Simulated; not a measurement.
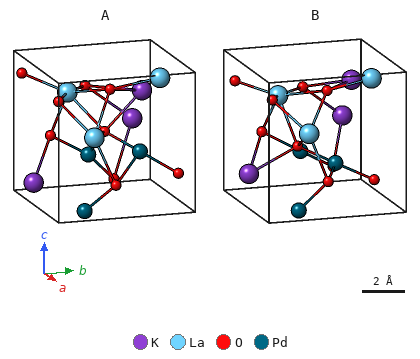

Two geometries of an amorphous cell of composition KLaPdO3 (coarse preliminary run), drawn at one scale. One is the start of a relaxation, the other its converged end. A ball-and-stick model of the cell of the calculation (origin shifted), seen slightly off an axis.

All numbers below come from DFT PBE, scalar-relativistic, plane waves, PAW. Settings: plane-wave cutoff 420 eV; k-point mesh 1 × 1 × 1; occupations gaussian; smearing width 0.05 eV; no spin polarisation; cell relaxed at fixed shape; force threshold 0.05 eV/Å; at most 45 steps.

**Which one is relaxed?**

Structure B is the relaxed one. The atom that moves furthest relative to the cell is an O atom (1.12 Å roughly along [0 −3 −2]). By element the largest moves are O 1.12 Å, Pd 0.93 Å, K 0.51 Å, La 0.46 Å. The drawn cell changes as follows: a = b = c 6.853 → 6.885 Å (+0.5 %); the volume changes by +1.4 %. Among the contacts that change: K–O 4.171 → 2.686 Å, K–O 2.657 → 4.102 Å, K–Pd 2.992 → 4.077 Å, K–O 4.042 → 3.094 Å. New near contacts form, among them: K–O (4.04 → 3.09 Å), K–O (4.17 → 2.69 Å). Near contacts open, among them: K–O (2.66 → 4.10 Å). Bond angles that change, for instance: La–O–Pd 126.4° → 163.4°, K–O–La 109.6° → 143.3°, O–K–O 146.0° → 112.8°. The energy falls by 98.1 meV per atom in 14 accepted moves (17 points after the start). The largest force component goes from 1.7 to 0.039 eV/Å. The pressure goes from −2.17 to 0.04 GPa. The line search rejected the trial steps at points 13, 15 of the run, counted from 0. At 1 point the geometry stayed and the basis and grid were re-selected for the new cell (energy shift of 0.3 meV per atom at most each time). Cost: 24 s on 8 threads of Arm Neoverse V1, with other jobs on the host, peak memory 0.53 GiB.

Limits of the set-up: the periodic images lie only 6.9 Å apart, so the values are limited by the cell's size.
